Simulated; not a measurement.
Cd3P2. A set of calculations on one system.

Space group Pn-3m; the calculation finds a residual pressure of about 6 GPa at this fixed cell.

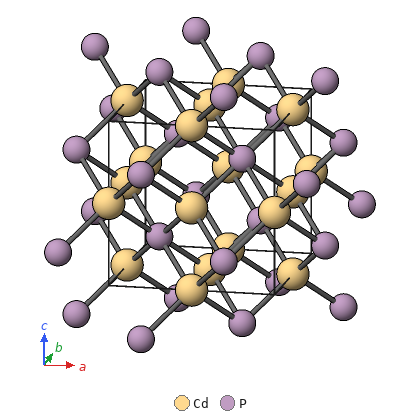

The conventional cell.

```yaml
crystal:
  lattice:
    - [6.06000, 0.00000, 0.00000]
    - [0.00000, 6.06000, 0.00000]
    - [0.00000, 0.00000, 6.06000]
  atoms:
    - { symbol: Cd, position: [0.00000, 0.50000, 0.50000] }
    - { symbol: Cd, position: [0.00000, 0.50000, 0.00000] }
    - { symbol: Cd, position: [0.50000, 0.00000, 0.50000] }
    - { symbol: Cd, position: [0.00000, 0.00000, 0.50000] }
    - { symbol: Cd, position: [0.50000, 0.00000, 0.00000] }
    - { symbol: Cd, position: [0.50000, 0.50000, 0.00000] }
    - { symbol: P, position: [0.25000, 0.25000, 0.25000] }
    - { symbol: P, position: [0.25000, 0.75000, 0.75000] }
    - { symbol: P, position: [0.75000, 0.75000, 0.25000] }
    - { symbol: P, position: [0.75000, 0.25000, 0.75000] }
```

The calculation used DFT PBE, scalar-relativistic, plane waves, PAW.

Core electrons are frozen (PAW), so the maps are meaningful between the atoms, not at the nuclei.

Part 1: Bonding charge

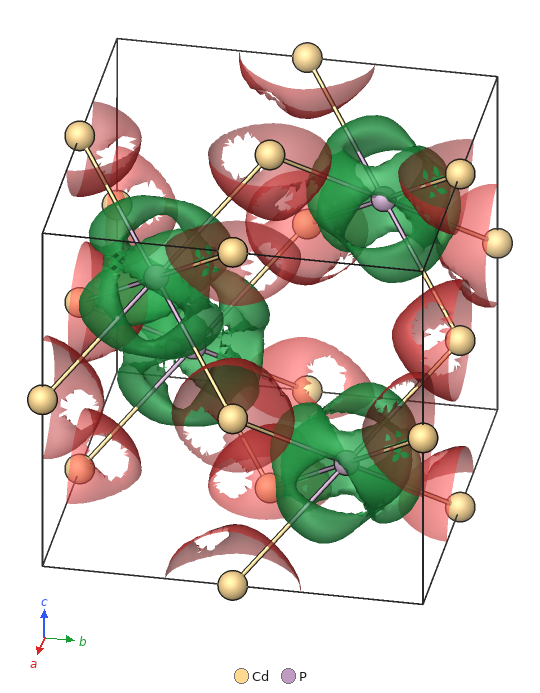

Deformation density (self-consistent density less superposed neutral spherical atoms): green surfaces at +0.04 and red ones at −0.04 e/Å³, in the conventional cell seen at an oblique angle (the regions close to the nuclei are left out). Cores are masked to 0.9 Å (Cd) and 0.8 Å (P).

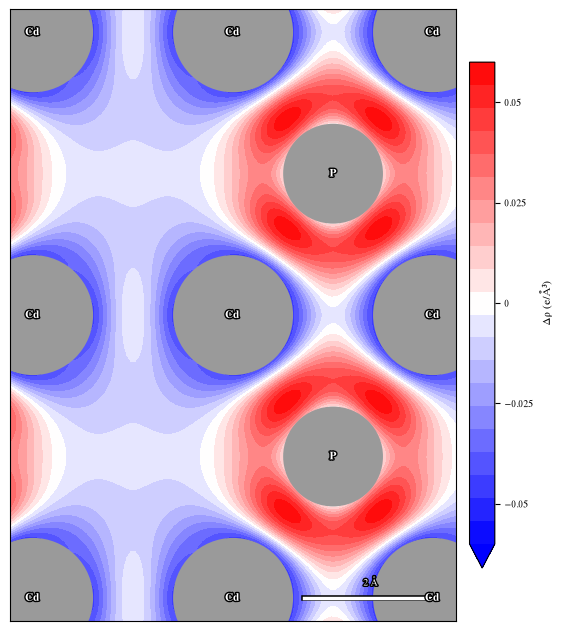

The same field as a map on the (101) plane of the conventional cell, with grey discs over the atomic cores.

> Where does charge go when the atoms form this crystal?

Cd–P (2.62 Å): Δρ is +0.04 e/Å³ at the midpoint.
- Cd–Cd (3.03 Å): Δρ is about zero at the midpoint.
- Over the whole cell, outside the masked cores, the largest gain, 0.06 e/Å³, lies 1.1 Å from a phosphorus nucleus and 1.6 Å from a cadmium one, and the largest loss lies at the edge of the masked core of Cd.
- In all about 0.20 e an atom is rearranged against the free atoms.
- Bader charges: Cd +0.56 and P −0.83 e.

Part 2: States by energy

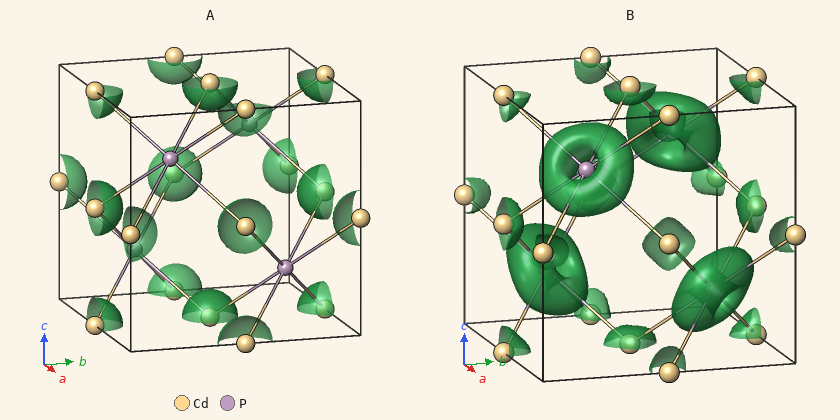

Cd3P2: densities of the states in two energy windows, as isosurfaces (each at a level of its own) in the conventional cell.

> The windows, about the Fermi level, are −9.8 to −7.5 eV and −6.5 to −4.3 eV. Which panel shows which?

Panel A: −9.8 to −7.5 eV, a separate group of bands, mainly Cd 4d (95 %).
Panel B: −6.5 to −4.3 eV, the lower third of the occupied valence band, mainly P 3p (55 %), Cd 5s (30 %) and Cd 4d (10 %).
The characters are Löwdin shares on a minimal set of atomic orbitals.

Part 3: Moving an atom

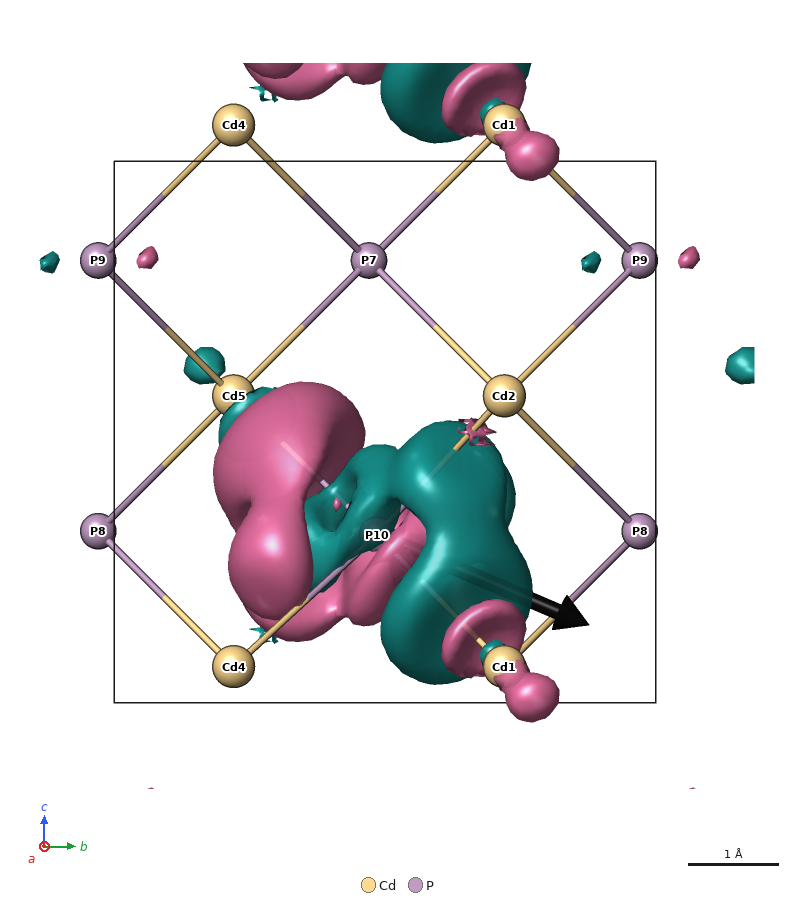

*P10 was moved by 0.10 Å roughly along [0 2 −1] in the axes of the cell drawn (arrow, not to scale). Change of the density less the rigid motion of the neutral atom's own density: teal surfaces at +0.003 and pink ones at −0.003 e/Å³, in the cell of the calculation (origin moved) seen along the a axis.*

> Describe the electronic response.

About 0.08 e is rearranged in the cell. Outside the cores the largest gain, 0.015 e/Å³, lies 1.2 Å from a phosphorus nucleus and 1.3 Å from a cadmium one, and the largest loss lies at the edge of the masked core of P.

> What restoring force does the calculation give for this move?

The force on it changes by 0.48 eV/Å along the move, against it: a stiffness of about 4.8 eV/Å² for this sublattice shift.

Part 4: Putting it together

Charge passes from Cd (Pauling electronegativity 1.69) to P (2.19), the direction that the scale predicts; the Bader charges fall short of whole formal charges, as they usually do.

Run times: 79 s (base cell), 33 s (state densities) and 3.8 min (moved atom), on 2 threads of Arm Neoverse N1, with other jobs on the host.
